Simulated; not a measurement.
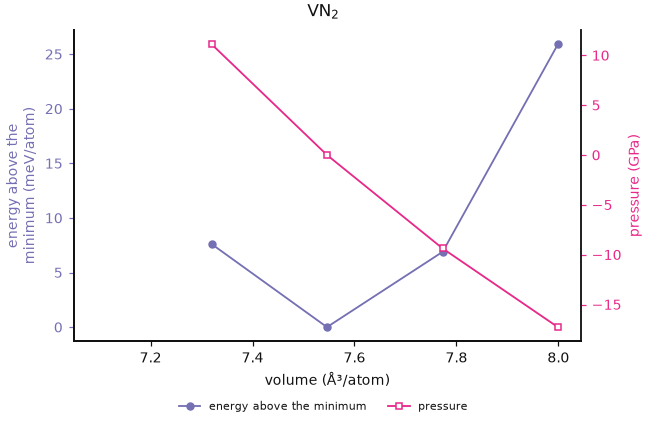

The picture above shows the energy above the minimum and pressure against volume for VN₂, space group I4/mcm (No. 140).

Structure:
```
CELL_PARAMETERS angstrom
-2.14647 2.14647 2.45689
2.14647 -2.14647 2.45689
2.14647 2.14647 -2.45689
ATOMIC_POSITIONS crystal
V 0.25000 0.25000 0.00000
V 0.75000 0.75000 0.00000
N 0.11408 0.61408 0.72816
N 0.61408 0.88592 0.50000
N 0.88592 0.38592 0.27184
N 0.38592 0.11408 0.50000
```

Computed with an electronic-structure code: third-order Birch-Murnaghan fit to density functional energies at scaled volumes of the given relaxed cell, shape and atoms relaxed at each volume (as far as symmetry leaves them free); energies count from the fitted minimum; plane waves with PAW datasets, Γ-centred k mesh. Level: r2SCAN, no spin polarisation.

- wave cutoff: 500 eV
- k mesh: 12×12×12
- occupations: Gaussian
- smearing width: 0.1 eV

The point at volume 7.094 Å³/atom is left out of the plot. What does the calculation give there?

```csv
volume (Å³/atom),energy above the minimum (meV/atom),pressure (GPa)
7.094,32.2,24.20
```

Wall-clock times with 6 atoms in the input, where recorded: r2SCAN fixed-volume relaxation (4 runs), 1.8 to 2.2 min each; r2SCAN cell relaxation, 2.8 min. They ran on one thread of Arm Neoverse V1. This isn't a like-for-like benchmark. The hosts were shared with other jobs. The program was a development build.
